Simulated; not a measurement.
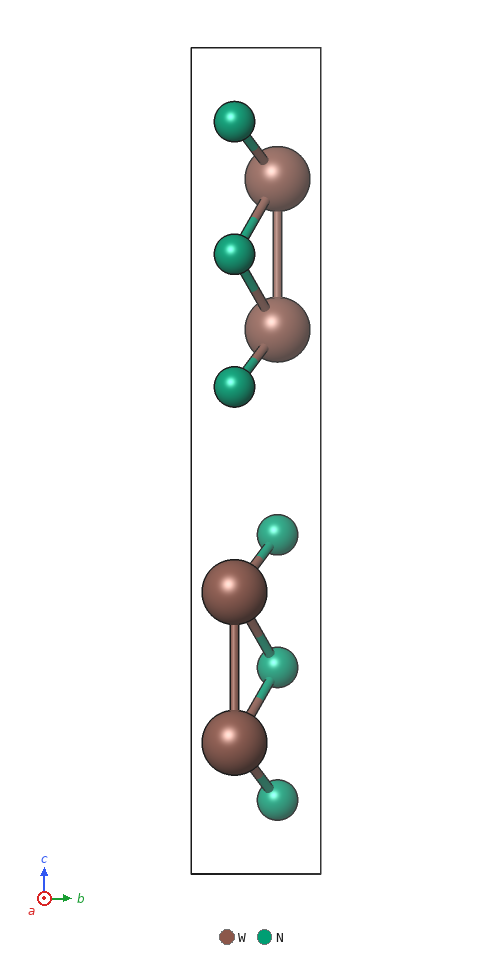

We look at a ball-and-stick model of the crystal along the a axis. The lines enclose the conventional unit cell; boundary atoms appear with their images.

The lattice constants are a = 2.883 Å, b = 2.883 Å, c = 15.973 Å, α = 90.00°, β = 90.00°, γ = 120.00°.

Sticks mark N–W up to 2.52 Å, W–W up to 2.98 Å (cut-off distances).

What is the chemical formula?

Answer. W$_{2}$N$_{3}$. The cell holds 4 W, 6 N, counting shared atoms by their share.

How far does the bonding extend?

Answer. The contacts within bonding distance build W2N3 layers parallel to (001).

The cell started as a structure listed in the Materials Project. The geometry comes from a coarse first relaxation with the program, DFT PBEsol, scalar-relativistic, plane waves, PAW.

Time and hardware: a run of the PBEsol cell relaxation behind this took 14 s of wall time on 2 threads of Intel Xeon at 2.8 GHz (Skylake/Cascade Lake). Shared host; development build.
